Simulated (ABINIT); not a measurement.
# W: single-point calculation

W (Fm-3m, 1 atom in the cell), computed with Kohn-Sham DFT of a periodic cell, PBEsol, JTH PAW PBE v2.0, no spin polarisation (ABINIT 10.8.3).

The structure derives from an entry of the Crystallography Open Database.

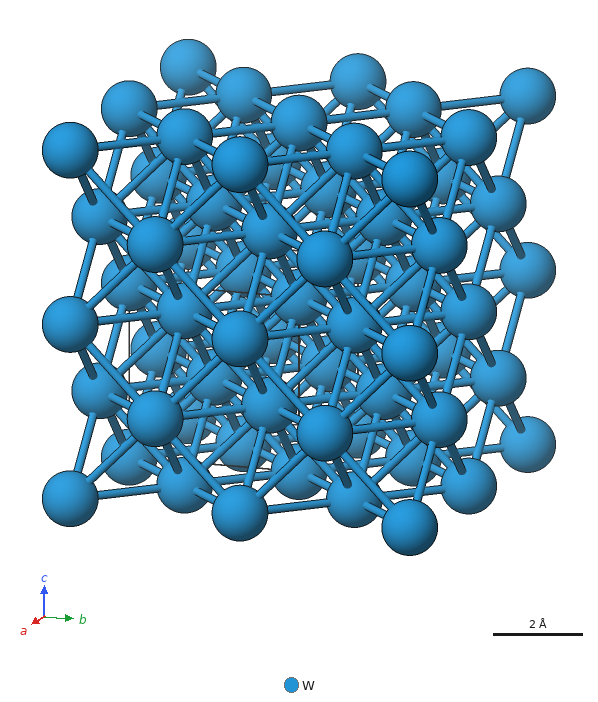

Fig. 1: The structure (ball-and-stick view of the cell 4 times as large as that of the calculation, set on its symmetry axes, repeated 2 × 2 × 2, seen slightly off an axis). An atom can appear more than once, as a periodic image.

Summary

```json
{"quantity": "outcome", "value": "converged"}
{"quantity": "space group (tolerance 0.01 Å)", "value": "Fm-3m (225)"}
{"quantity": "electrons treated", "value": "14"}
{"quantity": "free energy", "value": "−1879.7012 eV"}
{"quantity": "Fermi energy", "value": "8.437 eV"}
{"quantity": "gap on the k-point mesh", "value": "none (metallic)"}
{"quantity": "pressure", "value": "−12.58 GPa"}
{"quantity": "largest force (length of the vector)", "value": "under 0.001 eV/Å"}
{"quantity": "hardware", "value": "1 thread of Arm Neoverse V2, 24 GiB of memory available, shared host"}
{"quantity": "wall time", "value": "5.3 s"}
{"quantity": "peak memory", "value": "0.08 GiB"}
```

Notes

Spin–orbit coupling is left out, which matters for W. The cell is under a tension of 12.6 GPa at this level, so it is not at its equilibrium volume.

Input file
```
pp_dirpath "./"
pseudos "W.GGA_PBE-JTH.xml"

acell 3*1.0
rprim
     0.0000000000     3.8361440330     3.8361440330
     3.8361440330     0.0000000000     3.8361440330
     3.8361440330     3.8361440330     0.0000000000
ntypat 1
znucl 74
natom 1
typat 1
xred
     0.0000000000     0.0000000000     0.0000000000

ecut 16.0
pawecutdg 32.0
pawxcdev 0

kptopt 1
ngkpt 8 8 8
nshiftk 1
shiftk 0.0 0.0 0.0

ixc -116133

nband 11
occopt 7
tsmear 0.00367493

nstep 100
tolvrs 1.0e-9

iomode 3
prtwf 0
prtden 0
prteig 0
prtebands 0
enunit 1
```

Launch command:
```bash
abinit run.abi > log 2>&1
```

What the program printed
```
.Version 10.8.3 of ABINIT
 Symmetries : space group Fm -3 m (#225); Bravais cF (face-center cubic)
================================================================================
 Values of the parameters that define the memory need of the present run
     intxc =       0    ionmov =       0      iscf =      17    lmnmax =      18
     lnmax =       6     mgfft =      20  mpssoang =       3    mqgrid =    3001
     natom =       1  nloc_mem =       2    nspden =       1   nspinor =       1
    nsppol =       1      nsym =      48    n1xccc =       1    ntypat =       1
    occopt =       7   xclevel =       2
       mpw =         360          nfft =        8000          nkpt =          29
 PAW method is used; the additional fine FFT grid is defined by:
   mgfftf=        30    nfftf =     27000
================================================================================
================================================================================

--------------------------------------------------------------------------------
------------- Echo of variables that govern the present computation ------------
--------------------------------------------------------------------------------
 -outvars: echo values of preprocessed input variables --------
            acell      1.0000000000E+00  1.0000000000E+00  1.0000000000E+00 Bohr
              amu      1.83850000E+02
             ecut      1.60000000E+01 Hartree
           enunit           1
              ixc     -116133
         kptrlatt        8    0    0      0    8    0      0    0    8
          kptrlen      4.34010153E+01
            natom           1
            nband          11
            ngfft          20      20      20
          ngfftdg          30      30      30
             nkpt          29
            nstep         100
             nsym          48
           ntypat           1
           occopt           7
        pawecutdg      3.20000000E+01 Hartree
         pawxcdev           0
           prtden           0
        prtebands           0
           prteig           0
            prtwf           0
            rprim      0.0000000000E+00  3.8361440330E+00  3.8361440330E+00
                       3.8361440330E+00  0.0000000000E+00  3.8361440330E+00
                       3.8361440330E+00  3.8361440330E+00  0.0000000000E+00
          spgroup         225
           tolvrs      1.00000000E-09
           tsmear      3.67493000E-03 Hartree
            typat      1
           useylm           1
            znucl       74.00000

================================================================================

 chkinp: Checking input parameters for consistency.

================================================================================
== DATASET  1 ==================================================================

--- !DatasetInfo
iteration_state: {dtset: 1, }
dimensions: {natom: 1, nkpt: 29, mband: 11, nsppol: 1, nspinor: 1, nspden: 1, mpw: 360, }
cutoff_energies: {ecut:  16.0, pawecutdg:  32.0, }
electrons: {nelect:   1.40000000E+01, charge:   0.00000000E+00, occopt:   7.00000000E+00, tsmear:   3.67493000E-03, }
meta: {optdriver: 0, ionmov: 0, optcell: 0, iscf: 17, paral_kgb: 0, }
...

 Real(R)+Recip(G) space primitive vectors, cartesian coordinates (Bohr,Bohr^-1):
 R(1)=  0.0000000  3.8361440  3.8361440  G(1)= -0.1303392  0.1303392  0.1303392
 R(2)=  3.8361440  0.0000000  3.8361440  G(2)=  0.1303392 -0.1303392  0.1303392
 R(3)=  3.8361440  3.8361440  0.0000000  G(3)=  0.1303392  0.1303392 -0.1303392
 Unit cell volume ucvol=  1.1290540E+02 bohr^3
 Angles (23,13,12)=  6.00000000E+01  6.00000000E+01  6.00000000E+01 degrees

 Coarse grid specifications (used for wave-functions):

 getcut: wavevector=  0.0000  0.0000  0.0000  ngfft=  20  20  20
         ecut(hartree)=     16.000   => boxcut(ratio)=   2.04736

 Fine grid specifications (used for densities):

 getcut: wavevector=  0.0000  0.0000  0.0000  ngfft=  30  30  30
         ecut(hartree)=     32.000   => boxcut(ratio)=   2.17397

--- Pseudopotential description ------------------------------------------------
- pspini: atom type   1  psp file is ./W.GGA_PBE-JTH.xml
 Pseudopotential format is: paw10
 basis_size (lnmax)=  6 (lmn_size= 18), orbitals=   0   0   1   1   2   2
 Spheres core radius: rc_sph= 2.41188978
 Shapefunction is BESSEL type: shapef(r,l)=aa(1,l)*jl(q(1,l)*r)+aa(2,l)*jl(q(2,l)*r)
 Radius for shape functions =  2.10354610
 Compensation charge density is not taken into account in XC energy/potential

   6.59015510E+02                                ecore*ucvol(ha*bohr**3)
--------------------------------------------------------------------------------

================================================================================

--- !BeginCycle
iteration_state: {dtset: 1, }
solver: {iscf: 17, nstep: 100, nline: 4, wfoptalg: 10, }
tolerances: {tolvrs: 1.00E-09, }
...

     iter   Etot(hartree)      deltaE(h)  residm     nres2
 ETOT  1  -67.631509881960    -6.763E+01 1.102E+01 4.165E+00
 ETOT  2  -69.093223090370    -1.462E+00 4.910E-02 3.658E+00
 ETOT  3  -69.081514824190     1.171E-02 1.531E-02 9.938E-01
 ETOT  4  -69.077497465238     4.017E-03 2.571E-03 1.242E-02
 ETOT  5  -69.077815611732    -3.181E-04 6.051E-04 1.529E-02
 ETOT  6  -69.077742969593     7.264E-05 8.255E-05 4.582E-05
 ETOT  7  -69.077746121959    -3.152E-06 3.934E-05 5.330E-06
 ETOT  8  -69.077746137923    -1.596E-08 1.728E-06 7.382E-06
 ETOT  9  -69.077746127501     1.042E-08 1.108E-06 4.353E-07
 ETOT 10  -69.077746125956     1.545E-09 1.838E-07 2.103E-08
 ETOT 11  -69.077746126017    -6.168E-11 2.792E-08 9.222E-10

 At SCF step   11       nres2   =  9.22E-10 < tolvrs=  1.00E-09 =>converged.

 Cartesian components of stress tensor (hartree/bohr^3)
  sigma(1 1)=  4.27588015E-04  sigma(3 2)=  0.00000000E+00
  sigma(2 2)=  4.27588015E-04  sigma(3 1)=  0.00000000E+00
  sigma(3 3)=  4.27588015E-04  sigma(2 1)=  0.00000000E+00

--- !ResultsGS
iteration_state: {dtset: 1, }
comment   : Summary of ground state results
lattice_vectors:
- [  0.0000000,   3.8361440,   3.8361440, ]
- [  3.8361440,   0.0000000,   3.8361440, ]
- [  3.8361440,   3.8361440,   0.0000000, ]
lattice_lengths: [   5.42513,    5.42513,    5.42513, ]
lattice_angles: [ 60.000,  60.000,  60.000, ] # degrees, (23, 13, 12)
lattice_volume:   1.1290540E+02
convergence: {deltae: -6.168E-11, res2:  9.222E-10, residm:  2.792E-08, diffor: null, }
etotal    :  -6.90777461E+01
entropy   :   0.00000000E+00
fermie    :   3.10048874E-01
cartesian_stress_tensor: # hartree/bohr^3
- [  4.27588015E-04,   0.00000000E+00,   0.00000000E+00, ]
- [  0.00000000E+00,   4.27588015E-04,   0.00000000E+00, ]
- [  0.00000000E+00,   0.00000000E+00,   4.27588015E-04, ]
pressure_GPa:  -1.2580E+01
xred      :
- [  0.0000E+00,   0.0000E+00,   0.0000E+00,  W]
cartesian_forces: # hartree/bohr
- [ -0.00000000E+00,  -0.00000000E+00,  -0.00000000E+00, ]
force_length_stats: {min:   0.00000000E+00, max:   0.00000000E+00, mean:   0.00000000E+00, }
...

 Integrated electronic density in atomic spheres:
 ------------------------------------------------
 Atom  Sphere_radius  Integrated_density
    1        2.41189         11.64704348

================================================================================

 ----iterations are completed or convergence reached----

 Mean square residual over all n,k,spin=   23.442E-11; max=  27.917E-09
 reduced coordinates (array xred) for    1 atoms
       0.000000000000      0.000000000000      0.000000000000
 rms dE/dt=  0.0000E+00; max dE/dt=  0.0000E+00; dE/dt below (all hartree)
    1       0.000000000000      0.000000000000      0.000000000000

 cartesian coordinates (angstrom) at end:
    1      0.00000000000000     0.00000000000000     0.00000000000000

 cartesian forces (hartree/bohr) at end:
    1     -0.00000000000000    -0.00000000000000    -0.00000000000000
 frms,max,avg= 0.0000000E+00 0.0000000E+00   0.000E+00  0.000E+00  0.000E+00 h/b

 cartesian forces (eV/Angstrom) at end:
    1     -0.00000000000000    -0.00000000000000    -0.00000000000000
 frms,max,avg= 0.0000000E+00 0.0000000E+00   0.000E+00  0.000E+00  0.000E+00 e/A
 length scales=  1.000000000000  1.000000000000  1.000000000000 bohr
              =  0.529177210544  0.529177210544  0.529177210544 angstroms
 Fermi (or HOMO) energy (eV) =   8.43686   Average Vxc (eV)= -13.10208
 Eigenvalues (   eV  ) for nkpt=  29  k points:
 kpt#   1, nband= 11, wtk=  0.00195, kpt=  0.0000  0.0000  0.0000 (reduced coord)
 -65.21406  -28.85027  -28.85027  -28.85027   -0.39563    7.96001    7.96001    7.96001
  10.99050   10.99050   21.57535
 prteigrs : prtvol=0 or 1, do not print more k-points.

--- !EnergyTerms
iteration_state     : {dtset: 1, }
comment             : Components of total free energy in Hartree
kinetic             :  6.74397696165402E+00
hartree             :  1.04120408679943E+01
xc                  : -7.57779056881979E+00
Ewald energy        : -5.85635574939261E+01
psp_core            :  5.83688216054516E+00
local_psp           : -2.92536961430081E+01
PAW spherical_terms :  3.32469165334565E+00
internal            : -6.90774525622149E+01
'-kT*entropy'       : -3.12498622452774E-04
total_energy        : -6.90777650608373E+01
total_energy_eV     : -1.87970174607958E+03
...

--- !EnergyTermsDC
iteration_state     : {dtset: 1, }
comment             : '"Double-counting" decomposition of free energy'
band_energy         : -9.96905296296510E+00
Ewald energy        : -5.85635574939261E+01
psp_core            :  5.83688216054516E+00
xc_dc               : -1.37560767952572E+01
PAW spherical_terms :  7.37437146420847E+00
internal            : -6.90774336273947E+01
'-kT*entropy'       : -3.12498622452774E-04
total_energy_dc     : -6.90777461260172E+01
total_energy_dc_eV  : -1.87970123083687E+03
...

--- !EnergyTermsWithPAWCore
iteration_state     : {dtset: 1, }
comment             : 'Components of total free energy, including PAW core contributions'
Total energy        : -1.61382404322063E+04
Total energy DC     : -1.61382404132714E+04
Total energy (eV)   : -4.39143893731272E+05
Total energy DC (eV): -4.39143893216029E+05
...

 Cartesian components of stress tensor (hartree/bohr^3)
  sigma(1 1)=  4.27588015E-04  sigma(3 2)=  0.00000000E+00
  sigma(2 2)=  4.27588015E-04  sigma(3 1)=  0.00000000E+00
  sigma(3 3)=  4.27588015E-04  sigma(2 1)=  0.00000000E+00

-Cartesian components of stress tensor (GPa)         [Pressure= -1.2580E+01 GPa]
- sigma(1 1)=  1.25800737E+01  sigma(3 2)=  0.00000000E+00
- sigma(2 2)=  1.25800737E+01  sigma(3 1)=  0.00000000E+00
- sigma(3 3)=  1.25800737E+01  sigma(2 1)=  0.00000000E+00

== END DATASET(S) ==============================================================
================================================================================

 -outvars: echo values of variables after computation  --------
            acell      1.0000000000E+00  1.0000000000E+00  1.0000000000E+00 Bohr
           etotal     -6.9077746126E+01
            fcart     -0.0000000000E+00 -0.0000000000E+00 -0.0000000000E+00
            rprim      0.0000000000E+00  3.8361440330E+00  3.8361440330E+00
                       3.8361440330E+00  0.0000000000E+00  3.8361440330E+00
                       3.8361440330E+00  3.8361440330E+00  0.0000000000E+00
           strten      4.2758801488E-04  4.2758801488E-04  4.2758801488E-04
                       0.0000000000E+00  0.0000000000E+00  0.0000000000E+00
 Calculation completed.
```
